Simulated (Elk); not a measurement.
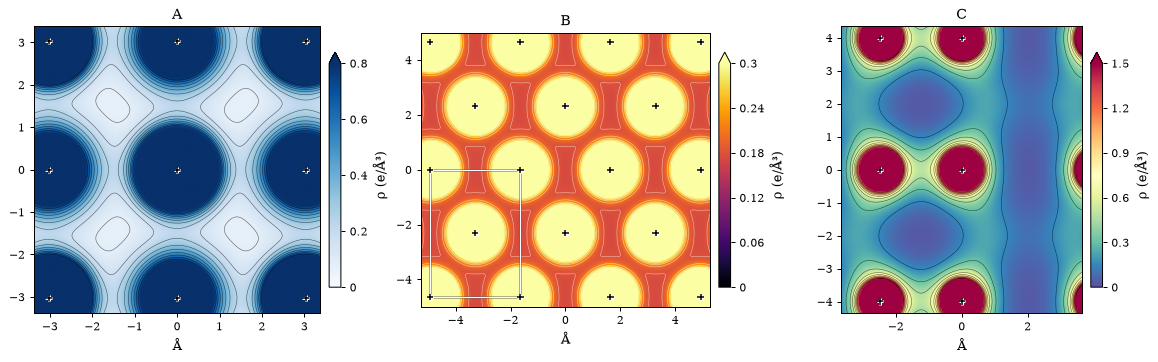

The total electron density of 3 systems, each on a plane through atoms (crosses mark nuclei in the plane).

Level of theory: Kohn-Sham DFT of a periodic cell, PBE, APW+lo converged (Elk).

System 1: LaSe, the (100) plane of the conventional cell. Space group Fm-3m.

System 2: Ti, the (11̄0) plane of the conventional cell. Space group Im-3m.

```
CELL_PARAMETERS angstrom
3.28200 0.00000 0.00000
0.00000 3.28200 0.00000
0.00000 0.00000 3.28200
ATOMIC_POSITIONS crystal
Ti 0.00000 0.00000 0.00000
Ti 0.50000 0.50000 0.50000
```

System 3: Ge, the (11̄0) plane of the conventional cell. Space group P6₃/mmc; a cell that goes back to a database of computed crystals (as listed there, or changed since), not necessarily the ambient phase.

> Match each panel to its system.

Panel A is system 1, LaSe: the plane holds La and Se. La–Se (3.03 Å): ρ is about 0.22 e/Å³ halfway. Panel B is system 2, Ti: the plane holds Ti. Ti–Ti (2.84 Å): ρ is about 0.19 e/Å³ halfway. Panel C is system 3, Ge: the plane holds Ge. Ge–Ge (2.47 Å): ρ at the midpoint is about 0.49 e/Å³.

Run times: 3 timed runs behind this (PBE single point) needed 12 s to 7.5 min of wall time each, on 4 threads of various Arm Neoverse and Intel Xeon processors. Launch command: `OMP_NUM_THREADS=4 elk`. The hosts were shared with other jobs.
